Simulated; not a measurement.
**LaF$_{3}$: densities and their changes**

Space group Pmmn. The cell comes from a database of computed structures, not from a measurement.

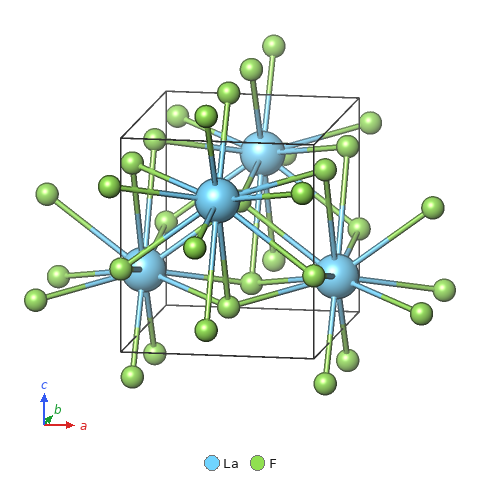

The conventional cell.

```
La F
1.0
     4.19869    0.00000    0.00000
     0.00000    5.33249    0.00000
     0.00000    0.00000    4.66393
La F
2 6
Direct
  0.50000 0.00000 0.72446
  0.00000 0.50000 0.27554
  0.00000 0.25147 0.82833
  0.00000 0.74853 0.82833
  0.50000 0.24853 0.17167
  0.50000 0.75147 0.17167
  0.00000 0.00000 0.38787
  0.50000 0.50000 0.61213
```

Level of theory: DFT PBE, scalar-relativistic, plane waves, PAW.

Core electrons are frozen (PAW), so the maps are meaningful between the atoms, not at the nuclei.

## 1. Bonding charge

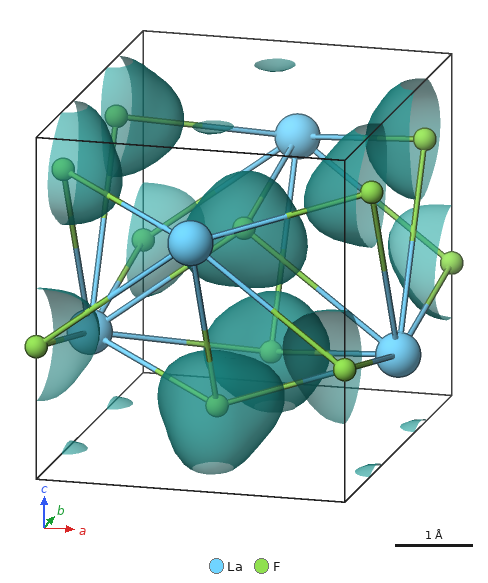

Density of the crystal less the sum of free-atom densities: teal surfaces at +0.06, none at −0.06 e/Å³, in the conventional cell seen slightly off an axis (the regions close to the nuclei are left out). Cores are masked to 1.0 Å (La) and 0.6 Å (F).

Where does charge go when the atoms form this crystal?

F–La (2.47 Å): Δρ is about zero at the midpoint (close to a masked core, so read it with care).
- Over the whole cell, outside the masked cores, the largest gain lies at the edge of the masked core of F, and the largest loss, 0.05 e/Å³, lies 1.4 Å from a lanthanum nucleus and 1.9 Å from a fluorine one.
- In all about 0.22 e an atom is rearranged against the free atoms.
- Bader charges: La +2.34 and F −0.78 e.

## 2. Taking out a sublattice

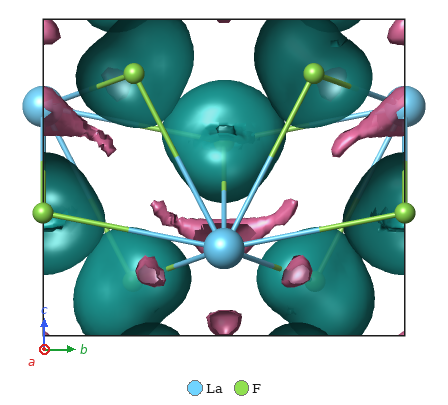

Density of the crystal less the densities of its La sublattice and of the rest (F), each computed alone with the atoms in place (the rest with spin, the La sublattice without): teal surfaces at +0.04 and pink ones at −0.04 e/Å³, in the conventional cell seen along the a axis (the regions close to the nuclei are left out). Cores are masked to 1.0 Å (La) and 0.6 Å (F).

What does the difference density show?

Over the whole cell, outside the masked cores, the largest gain lies at the edge of the masked core of F, and the largest loss, 0.05 e/Å³, lies 1.2 Å from a lanthanum nucleus and 1.7 Å from a fluorine one.
- About 0.9 e is rearranged for each La atom.
- By Bader's partition La carries +2.34 e, so it gives electrons to the rest.

How much energy binds the La sublattice to the rest, with both frozen?

E(crystal) − E(La sublattice) − E(rest) is −18.8 eV for each La atom (negative: bound). The references are the frozen sublattices, not the elements, so this isn't a formation energy. A moment in a sublattice run without spin would make it less negative.

## 3. Doping

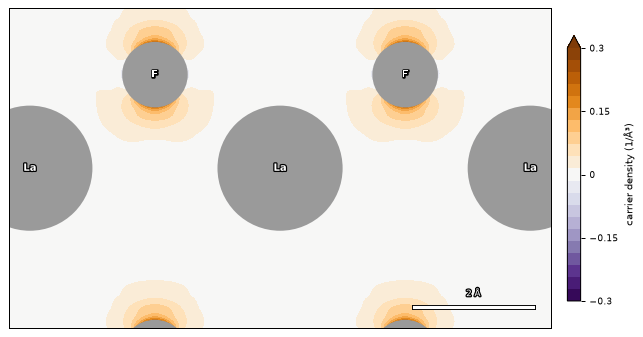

Where the hole sits when 0.1 electron is taken from the 8-atom cell of the calculation (uniform compensating background, atoms fixed); the change of density for each carrier, counted positive where the carrier is: a map on the (010) plane of the conventional cell, with grey discs over the atomic cores. Cores are masked to 1.0 Å (La) and 0.6 Å (F).

Describe the change of density.

Summed over atomic cells sized by the Bader volumes, the hole divides as F about 80 % and La about 20 %; the most favoured element is F, which fills 65 % of the volume.
- Over the whole cell, outside the cores, it is densest at the edge of the masked core of F.
- Screening moves a further 0.1 e the other way for each carrier.
- These are shares of the net change, screening included; the states that take the carrier can be more concentrated.

## 4. Moving an atom

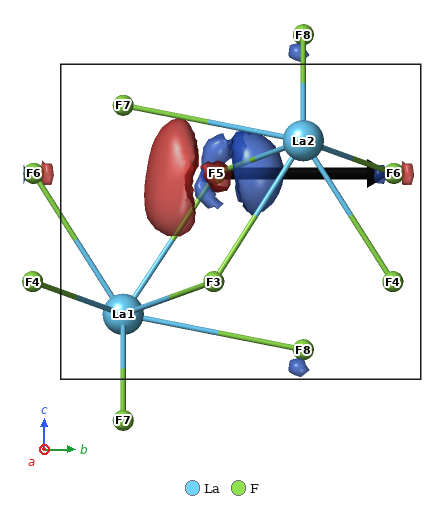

F5 was moved by 0.05 Å along [0 1 0] in the axes of the cell drawn (arrow, not to scale). Change of the density less the rigid motion of the neutral atom's own density: blue surfaces at +0.006 and red ones at −0.006 e/Å³, in the cell of the calculation (origin moved) seen along the a axis.

How do the electrons respond beyond following the atom?

About 0.03 e is rearranged in the cell. Outside the cores the largest gain, 0.015 e/Å³, lies 0.7 Å from a fluorine nucleus, and the largest loss lies at the edge of the masked core of F.

What restoring force does the calculation give for this move?

The force on it changes by 0.29 eV/Å along the move, against it: a stiffness of about 5.8 eV/Å² for this sublattice shift.

## 5. Putting it together

Charge passes from La (Pauling electronegativity 1.10) to F (3.98), the direction that the scale predicts; the Bader charges fall short of whole formal charges, as they usually do.

Run times: 45 s (base cell), 44 s (the rest), 16 s (sublattice La), 41 s (hole) and 57 s (moved atom), on 2 threads of Arm Neoverse N1 (shared host).
